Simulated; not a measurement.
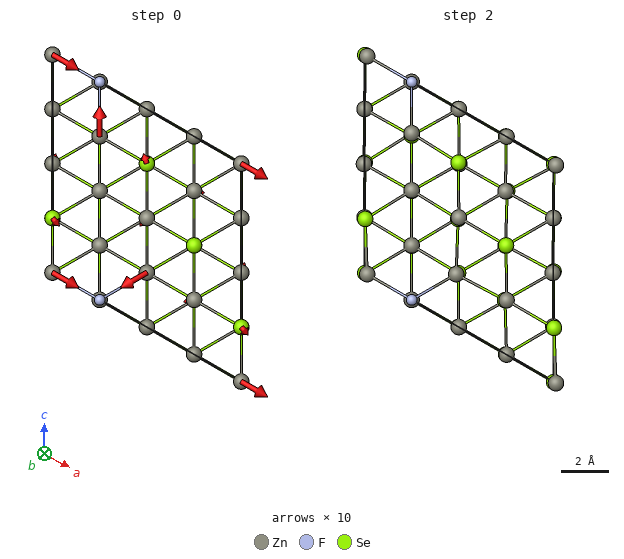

The structure of a defect cell of composition Zn₁₆Se₁₅F before (left) and after (right) a relaxation, at one scale. The red arrows give the displacements, 10 times their true length.

Style: ball-and-stick. Shown: the cell of the calculation, along the b axis.

These are results of DFT PBE, scalar-relativistic, plane waves, PAW, not measurements.

Input file:
```yaml
crystal:
  lattice:
    - [5.7317610629, -5.7317610629, 5.7317610629]
    - [-5.7317610629, 5.7317610629, 5.7317610629]
    - [-5.7317610629, -5.7317610629, -5.7317610629]
  atoms:
    - { symbol: Zn, position: [0.25, 0.75, 0.0], spin: 0.2 }
    - { symbol: Zn, position: [0.5, 0.75, 0.75] }
    - { symbol: Zn, position: [0.75, 0.75, 0.5] }
    - { symbol: Zn, position: [0.0, 0.0, 1.0], spin: 0.2 }
    - { symbol: Zn, position: [0.25, 0.0, 0.75], spin: 0.2 }
    - { symbol: Zn, position: [0.0, 0.75, 0.25] }
    - { symbol: Zn, position: [0.75, 0.25, 0.0] }
    - { symbol: Zn, position: [0.5, 0.0, 0.5] }
    - { symbol: Zn, position: [0.75, 0.0, 0.25] }
    - { symbol: Zn, position: [0.0, 0.25, 0.75] }
    - { symbol: Zn, position: [0.5, 0.5, 0.0] }
    - { symbol: Zn, position: [0.25, 0.25, 0.5] }
    - { symbol: Zn, position: [0.75, 0.5, 0.75] }
    - { symbol: Zn, position: [0.5, 0.25, 0.25], spin: 0.2 }
    - { symbol: Zn, position: [0.0, 0.5, 0.5] }
    - { symbol: Zn, position: [0.25, 0.5, 0.25] }
    - { symbol: F, position: [0.25, 0.0, 0.0], spin: 0.2 }
    - { symbol: Se, position: [0.5, 0.0, 0.75] }
    - { symbol: Se, position: [0.75, 0.0, 0.5] }
    - { symbol: Se, position: [0.0, 0.25, 0.0] }
    - { symbol: Se, position: [0.25, 0.25, 0.75] }
    - { symbol: Se, position: [0.0, 0.0, 0.25] }
    - { symbol: Se, position: [0.75, 0.5, 0.0] }
    - { symbol: Se, position: [0.5, 0.25, 0.5] }
    - { symbol: Se, position: [0.75, 0.25, 0.25] }
    - { symbol: Se, position: [0.0, 0.5, 0.75] }
    - { symbol: Se, position: [0.5, 0.75, 0.0] }
    - { symbol: Se, position: [0.25, 0.5, 0.5] }
    - { symbol: Se, position: [0.75, 0.75, 0.75] }
    - { symbol: Se, position: [0.5, 0.5, 0.25] }
    - { symbol: Se, position: [0.0, 0.75, 0.5] }
    - { symbol: Se, position: [0.25, 0.75, 0.25] }
  host:
    lattice:
      - [0.0, 2.8658805314, 2.8658805314]
      - [2.8658805314, 0.0, 2.8658805314]
      - [2.8658805314, 2.8658805314, 0.0]
    atoms:
      - { symbol: Zn, position: [0.0, 0.0, 0.0] }
      - { symbol: Se, position: [0.75, 0.75, 0.75] }
basis:
  ecutwfc: 420
  xc_grid: 2
kpoints:
  mp_grid: { grid: [2, 2, 2], shift: [0.5, 0.5, 0.5] }
hamiltonian:
  xc: pbe
scf:
  occupations: { method: gaussian, width: 0.02 }
  lower_state_search: "off"
output:
  forces: true
  stress: false
  eigenvalues: true
  populations: true
  charged_corrections:
    defect_position: [0.25, 0.0, 0.0]
    epsilon: [[10.7895, 0.0, 0.0], [0.0, 10.7895, 0.0], [0.0, 0.0, 10.7895]]
  write_density: true
  write_potential: true
  elf: true
  volumetric_format: npy
magnetization:
  spin_polarized: true
relax:
  adjacent_minimum: "off"
  f_tol: 0.03
  max_steps: 40
```

Run as
```bash
dft run input.yaml --threads 8 --pin off --max-ram 16384MiB --backend cpu --events-out ev --progress --plain --runs-dir out
```

Summarise the run.

The largest moves, 0.14 Å, are those of Zn1, Zn4, Zn5 and Zn14. Zn14 goes along [−1 −1 −1]. By element the largest moves are Zn 0.14 Å, Se 0.05 Å. F stays in place. The lattice vectors keep their values. Some distances before and after: Zn14–F17 2.482 → 2.340 Å, Zn10–Se26 2.482 → 2.501 Å, Zn10–Se19 2.482 → 2.493 Å. Bond angles that change, for instance: Se21–Zn11–Se30 109.5° → 106.9°, Zn1–Se27–Zn11 109.5° → 112.1°. The energy falls by 0.151 eV per cell of the calculation in 2 geometry steps. The largest force component goes from 0.22 to 0.027 eV/Å.

Time and hardware: the PBE relaxation behind this (32 atoms in its input) took 1.7 min of wall time on 8 threads of Arm Neoverse V1, with a peak memory of 3.9 GiB. The machine was shared, and the program was a development build.
